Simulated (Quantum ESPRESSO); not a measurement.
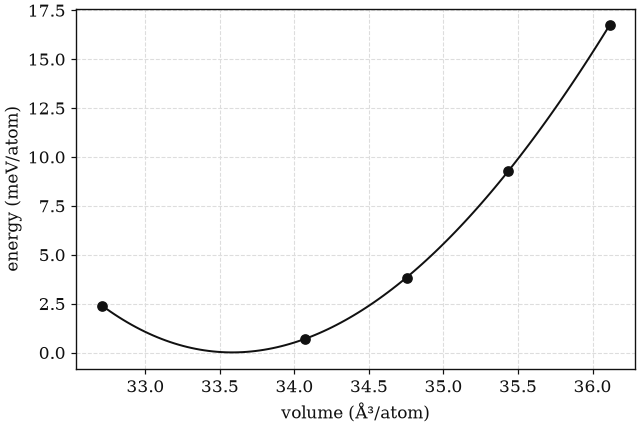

Plotted: energy against volume for MnI₂, space group P-3m1 (No. 164).

Starting cell:
```
I Mn
1.0
     4.16000    0.00000    0.00000
    -2.08000    3.60267    0.00000
     0.00000    0.00000    6.82000
I Mn
2 1
Cartesian
  2.0800 1.2009 5.1150
  0.0000 2.4018 1.7050
  0.0000 0.0000 0.0000
```

Computed with Quantum ESPRESSO 7.5: plane-wave DFT, collinear spins; energies at scaled volumes of the given cell, shape and fractions fixed, counted from the fit's minimum, third-order Birch-Murnaghan fit. Level: PBE, collinear spin.

- k mesh: 7×7×4
- occupations: Fermi–Dirac
- smearing width: 0.05 eV
- potentials: SSSP 1.3 efficiency PBE
- wave cutoff: 884.4 eV
- density cutoff: 10610 eV

From this curve and the settings, what does the calculation give for the pressure at the same points?

The pressure falls from 0.92 GPa at volume 32.71 Å³/atom to −1.96 GPa at 36.11 Å³/atom, and changes sign near 33.6 Å³/atom.

```
volume (Å³/atom)  pressure (GPa)
           32.71            0.92
           34.07           -0.44
           34.75           -1.00
           35.43           -1.51
           36.11           -1.96
```

Limits of the calculation: the atomic fractions, and in a volume scan the shape, are frozen while scaling, which makes layered, chain and framework solids too stiff.

The PBE equation of state behind this (3 atoms in its input) took 24 min of wall time on 2 threads of Arm Neoverse V1. Launch command: `OMP_NUM_THREADS=2 pw.x -in pw.in > pw.out`. The host was shared, so the time is rough.
